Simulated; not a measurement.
Al$_{16}$CrGa$_{15}$N$_{32}$: several calculations on one system

## 1. Relaxation

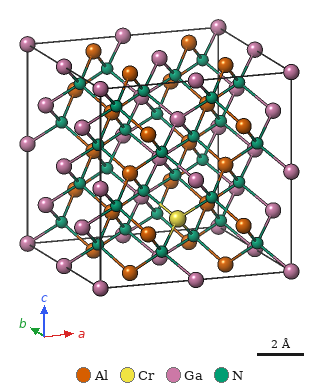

A defect cell of composition Al16CrGa15N32 (coarse preliminary run), before the relaxation. The picture is a ball-and-stick view of the cell of the calculation, seen slightly off an axis.

Case: Cr on a Ga site (a), charge +0, atoms relaxed at the host's cell.

All numbers below come from DFT PBE, scalar-relativistic, plane waves, PAW.

(plane-wave cutoff 420 eV; k-point mesh 1 × 1 × 1; occupations gaussian; smearing width 0.01 eV; collinear spin; atoms relaxed in a fixed cell; force threshold 0.025 eV/Å; at most 45 steps)

```xyz
64
Lattice="0.0000 0.0000 8.9263 6.3365 -6.3365 0.0000 6.3365 6.3365 0.0000" Properties=species:S:1:pos:R:3 pbc="T T T"
Al    1.5841    1.5841    2.2316
Al    1.5841    1.5841    6.6947
Al    4.7524   -1.5841    2.2316
Al    4.7524   -1.5841    6.6947
Al    4.7524    1.5841    2.2316
Al    4.7524    1.5841    6.6947
Al    4.7524    4.7524    2.2316
Al    4.7524    4.7524    6.6947
Al    7.9207   -1.5841    2.2316
Al    7.9207   -1.5841    6.6947
Al    7.9207    1.5841    2.2316
Al    7.9207    1.5841    6.6947
Al    1.5841   -1.5841    2.2316
Al    1.5841   -1.5841    6.6947
Al    4.7524   -4.7524    2.2316
Al    4.7524   -4.7524    6.6947
Cr    3.1683    0.0000    4.4631
Ga    3.1683    0.0000    0.0000
Ga    6.3365   -3.1683    4.4631
Ga    6.3365   -3.1683    0.0000
Ga    6.3365    0.0000    4.4631
Ga    6.3365    0.0000    0.0000
Ga    6.3365    3.1683    4.4631
Ga    6.3365    3.1683    0.0000
Ga    3.1683    3.1683    4.4631
Ga    3.1683    3.1683    0.0000
Ga    9.5048    0.0000    4.4631
Ga    9.5048    0.0000    0.0000
Ga    3.1683   -3.1683    4.4631
Ga    3.1683   -3.1683    0.0000
Ga    0.0000    0.0000    4.4631
Ga    0.0000    0.0000    0.0000
N     1.5841    0.0000    3.2950
N     1.5841    0.0000    7.7582
N     4.7524   -3.1683    3.2950
N     4.7524   -3.1683    7.7582
N     4.7524    0.0000    3.2950
N     4.7524    0.0000    7.7582
N     4.7524    3.1683    3.2950
N     4.7524    3.1683    7.7582
N     7.9207   -3.1683    3.2950
N     7.9207   -3.1683    7.7582
N     7.9207    0.0000    3.2950
N     7.9207    0.0000    7.7582
N     7.9207    3.1683    3.2950
N     7.9207    3.1683    7.7582
N    11.0890    0.0000    3.2950
N    11.0890    0.0000    7.7582
N     6.3365   -4.7524    1.1681
N     6.3365   -4.7524    5.6313
N     3.1683   -1.5841    1.1681
N     3.1683   -1.5841    5.6313
N     3.1683    1.5841    1.1681
N     3.1683    1.5841    5.6313
N     9.5048   -1.5841    1.1681
N     9.5048   -1.5841    5.6313
N     6.3365   -1.5841    1.1681
N     6.3365   -1.5841    5.6313
N     6.3365    1.5841    1.1681
N     6.3365    1.5841    5.6313
N     6.3365    4.7524    1.1681
N     6.3365    4.7524    5.6313
N     9.5048    1.5841    1.1681
N     9.5048    1.5841    5.6313
```

Question: Where does the relaxation end?

Answer: After 3 geometry steps the energy has fallen by 70.0 meV per cell of the calculation. The largest force component goes from 0.43 to 0.012 eV/Å. The largest moves, 0.054 Å, are those of N33, N37, N52 and N54. N37 goes roughly along [−1 −1 −1]. By element the largest moves are N 0.054 Å, Ga 0.025 Å, Al 0.021 Å. Cr stays in place. The cell stays as it was. Near-neighbour distances that change, for instance: Ga21–N37 1.968 → 1.999 Å, Cr17–N33 1.968 → 1.958 Å, Ga22–N38 1.968 → 1.961 Å, Ga21–N43 1.968 → 1.975 Å. Among the angles between lasting bonds that change: N33–Cr17–N37 107.2° → 104.1°.

After the run, drawn alike:

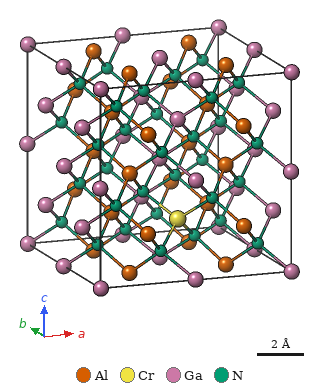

## 2. Relaxation

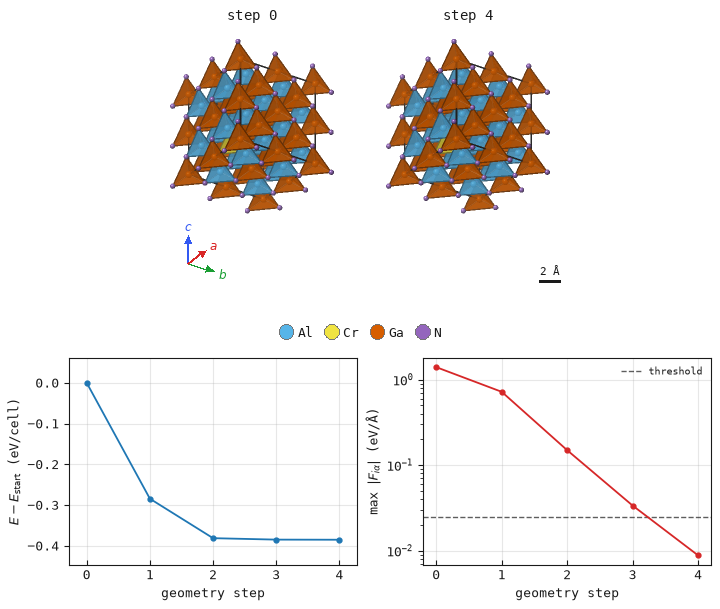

First and last geometry of a relaxation of a defect cell of composition Al$_{16}$CrGa$_{15}$N$_{32}$ (cell charge +1) (coarse preliminary run), with the history of the run. The picture is a polyhedral view of the cell of the calculation, seen from a free direction.

Case: Cr on a Ga site (a), charge +1, atoms relaxed at the host's cell.

The calculation used DFT PBE, scalar-relativistic, plane waves, PAW. Set-up: plane-wave cutoff 420 eV; k-point mesh 1 × 1 × 1; occupations gaussian; smearing width 0.01 eV; collinear spin; atoms relaxed in a fixed cell; force threshold 0.025 eV/Å; at most 45 steps.

What do the curves and the structures tell?

Answer. It converged. The largest moves, 0.091 Å, are those of N atoms. By element the largest moves are N 0.091 Å, Ga 0.052 Å, Al 0.015 Å. Cr stays in place. The lattice vectors keep their values. Among the contacts that change: Cr–N 1.958 → 1.888 Å, Al–N 1.903 → 1.956 Å, Ga–N 1.999 → 2.016 Å, Ga–N 1.975 → 1.962 Å. Bond angles that change, for instance: Cr–N–Ga 105.3° → 109.2°, Al–N–Al 113.6° → 110.0°, N–Cr–N 104.1° → 107.5°. After 4 geometry steps the energy has fallen by 0.385 eV per cell of the calculation. The largest force component goes from 1.4 to 0.0088 eV/Å. The run took 41 s on 4 threads of Intel(R) Xeon(R) 6975P-C (Granite Rapids), with other jobs on the host, peak memory 1.5 GiB.

| step | E − E(0), meV/atom | largest force component, eV/Å |
| --- | --- | --- |
| 0 | 0.00 | 1.3994 |
| 1 | -4.44 | 0.7203 |
| 2 | -5.96 | 0.1495 |
| 3 | -6.01 | 0.0336 |
| 4 | -6.02 | 0.0088 |

Limits of the set-up: the cell is charged, on a uniform background, and energies carry no finite-size correction.

## 3. Defect

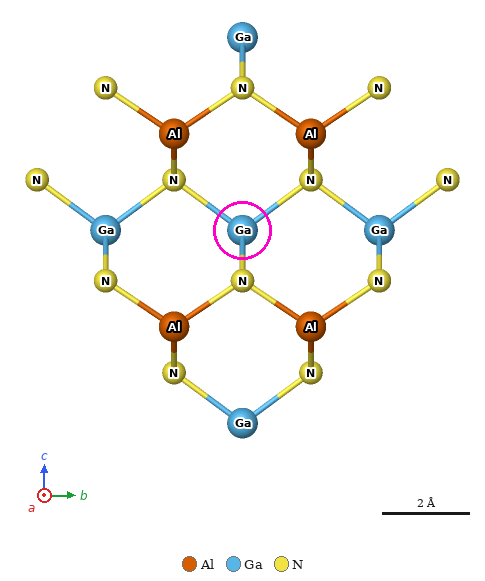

Perfect AlGaN₂. A ball-and-stick model of the atoms within 5.4 Å of one point, in a slice 3.4 Å thick across the line of sight, seen along the a axis.

The calculation used DFT PBE, scalar-relativistic, plane waves, PAW. Set-up: plane-wave cutoff 420 eV; k-point mesh 1 × 1 × 1; occupations gaussian; smearing width 0.01 eV; collinear spin. The cell is small and the k-mesh coarse, so the numbers are rough. A uniform background neutralises the charged cell. The axes drawn are those of the host's conventional cell.

A gallium atom is replaced by chromium at the ringed place, in charge state +1. The supercell has 64 sites, and the atoms are relaxed at the host's cell.

Q: How do the neighbours respond?

A: In the host the Ga atom has 4 N at 1.97 Å; the Cr atom ends with 4 N at 1.89 Å. Of the host's atoms, a nitrogen atom moves furthest from its site, by 0.08 Å. The cell's net moment is 2.00 μB.

The relaxed defect, seen from the same direction:

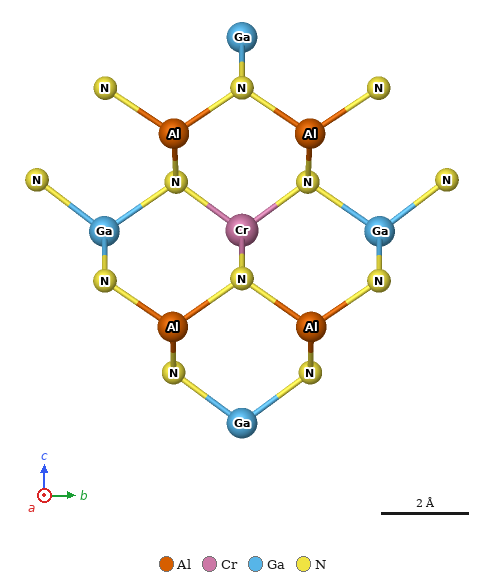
